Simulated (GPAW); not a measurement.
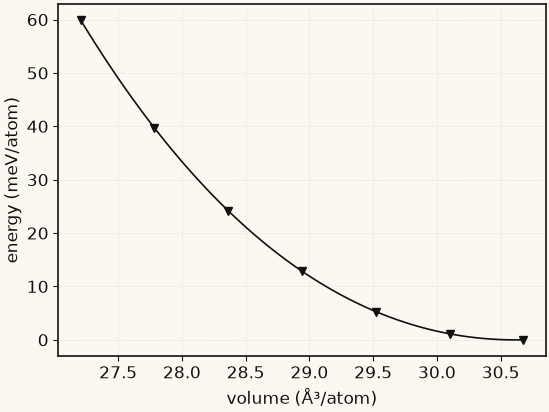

The plot gives the computed energy against volume.

How it was computed, with GPAW 26.7.0: PAW DFT in plane waves, on a grid or in atomic orbitals, no spin polarisation; energies at scaled volumes of the given cell, shape and fractions fixed, counted from the fit's minimum, third-order Birch-Murnaghan fit. Level: BEEF-vdW.

**For which of these solids was it computed?**
A. CdSe, F-43m (No. 216)
B. TiO₂, P4_2/mnm (No. 136)
C. GaP, F-43m (No. 216)

A, CdSe: energy from 0.01 meV/atom to 59.91 meV/atom, V0 30.62 Å³/atom, B0 40.5 GPa. The others give: GaP, energy from 0.02 meV/atom to 81.22 meV/atom, V0 21.41 Å³/atom, B0 80.1 GPa; TiO₂, energy from 0.62 meV/atom to 67.18 meV/atom, V0 10.75 Å³/atom, B0 219 GPa.

For CdSe, limits of the calculation: the fit and the printed pressures may not fully agree, or the minimum may lie near the end of the range.

For GaP, limits of the calculation: the fit and the printed pressures may not fully agree, or the minimum may lie near the end of the range.

For TiO₂, limits of the calculation: coarse k mesh; the atomic fractions, and in a volume scan the shape, are frozen while scaling, which makes layered, chain and framework solids too stiff.

Cost: 3 timed runs behind this (BEEF-vdW equation of state; inputs of 2 to 6 atoms) took 47 s to 4.8 min of wall time each, on one thread of Intel Xeon 6975P-C (Granite Rapids) or Intel Xeon Platinum 8488C (Sapphire Rapids). The hosts were shared, so the times are rough.
